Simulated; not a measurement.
SrH$_{4}$N$_{2}$

```
CELL_PARAMETERS angstrom
5.46748 0.00000 0.00000
0.00000 5.46748 0.00000
0.00000 0.00000 10.99564
ATOMIC_POSITIONS crystal
Sr 0.00000 0.50000 0.25000
Sr 0.50000 0.00000 0.75000
Sr 0.00000 0.00000 0.00000
Sr 0.50000 0.50000 0.50000
H 0.64710 0.00000 0.45411
H 0.14710 0.50000 0.95411
H 0.35290 0.00000 0.45411
H 0.85290 0.50000 0.95411
H 0.14710 0.00000 0.29589
H 0.64710 0.50000 0.79589
H 0.85290 0.00000 0.29589
H 0.35290 0.50000 0.79589
H 0.00000 0.35290 0.54589
H 0.50000 0.85290 0.04589
H 0.50000 0.14710 0.04589
H 0.00000 0.64710 0.54589
H 0.50000 0.35290 0.20411
H 0.00000 0.85290 0.70411
H 0.00000 0.14710 0.70411
H 0.50000 0.64710 0.20411
N 0.00000 0.50000 0.48815
N 0.50000 0.00000 0.98815
N 0.00000 0.00000 0.76185
N 0.50000 0.50000 0.26185
N 0.00000 0.50000 0.01185
N 0.50000 0.00000 0.51185
N 0.00000 0.00000 0.23815
N 0.50000 0.50000 0.73815
```

Space group I4₁/amd; a cell that goes back to a database of computed crystals (as listed there, or changed since), not necessarily the ambient phase.

Method: DFT, PBE, plane-wave PAW, default files, scalar-relativistic.

Question: What will maps of the valence pseudo-density and electron localisation function show?

Answer: N–H (1.02 Å): ρ is about 2.7 e/Å³ halfway; the ELF climbs to about 1 towards the hydrogen, as it does in any bond to H (a covalent bond by its length).
Sr–N (2.62 Å): ρ at the midpoint is about 0.22 e/Å³; the ELF is about 0.10 at the midpoint; a largely ionic contact.
Sr–N (2.74 Å): the density is about 0.19 e/Å³ at the midpoint; the ELF peaks at about 0.85 in the valence shell of N, 0.7 Å from its nucleus, and drops to about 0.10 between the two atoms: a closed-shell, largely ionic contact.

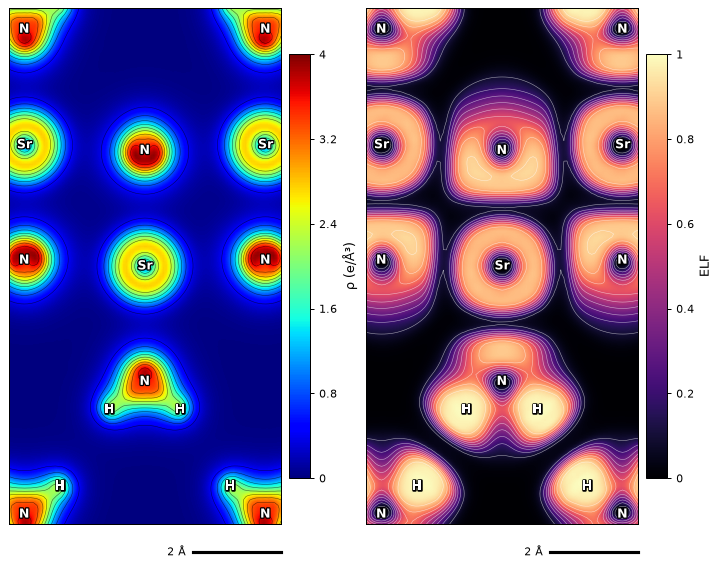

Computed valence pseudo-density and electron localisation function on the (010) plane of the conventional cell, in this order. 

Core electrons are frozen (PAW), and the valence fields are smoothed inside the atomic spheres.

Run time: the run behind this (14 atoms in its input) took 20 s of wall time on one thread of Arm Neoverse V1. Command: `dft run input.yaml --threads 1 --pin off --max-ram 2560MiB --backend cpu --events-out ev --progress --plain --runs-dir out`. The host was shared, so the time is rough. The program was a development build.
